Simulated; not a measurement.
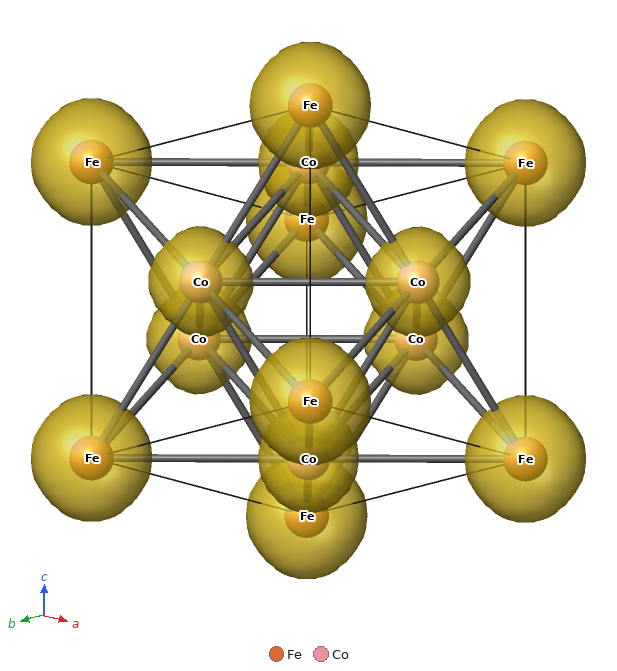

Figure. FeCo3. Isosurface of the spin density at +0.4 e/Å³ (yellow), seen at an oblique angle. Sticks mark near contacts.

Space group Pm-3m; a structure from a database of computed crystals, not necessarily the ambient phase; spin-polarised.

All numbers below come from an electronic-structure code, DFT PBEsol, scalar-relativistic, plane waves, PAW.

The density is the valence pseudo-density of a PAW calculation; it isn't the true density close to the nuclei.

```
Fe Co
1.0
     3.48765    0.00000    0.00000
     0.00000    3.48765    0.00000
     0.00000    0.00000    3.48765
Fe Co
1 3
Direct
  0.00000 0.00000 0.00000
  0.50000 0.50000 0.00000
  0.50000 0.00000 0.50000
  0.00000 0.50000 0.50000
```

Where is the spin, and how is it ordered?

The spin density sits on Fe: +2.5 μB; Co: +1.6 μB (×3) in one cell of 4 atoms: parallel moments (a ferromagnetic arrangement) in this solution. The cell of the calculation (4 atoms) carries 7.2 μB of net spin moment.

The PBEsol single point behind this (4 atoms in its input) took 19 s on 2 threads of Intel Xeon Platinum 8259CL (Skylake/Cascade Lake), with a peak memory of 0.6 GiB. The host was shared with other jobs. The program was a development build.
